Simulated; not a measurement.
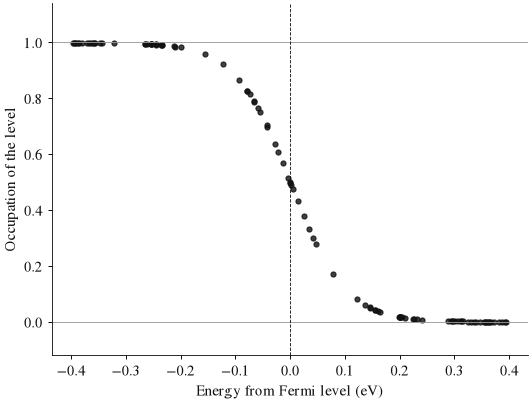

Occupations of the one-electron levels of the k mesh against their energy, from a run on Co, space group Fm-3m, 1 atom in the cell, with the program.

**Which smearing scheme was used (Fermi-Dirac, Gaussian, Methfessel-Paxton or cold), and about what width?**

Fermi-Dirac smearing with a width of 0.05 eV. The occupations stay between 0 and 1 and have long exponential tails; the slope at the Fermi level is 1/(4 × width).

Timing: the run behind this took 1.8 min (wall time) on one thread of Arm Neoverse V1. The host was shared, so the time is rough. The program was a development build.
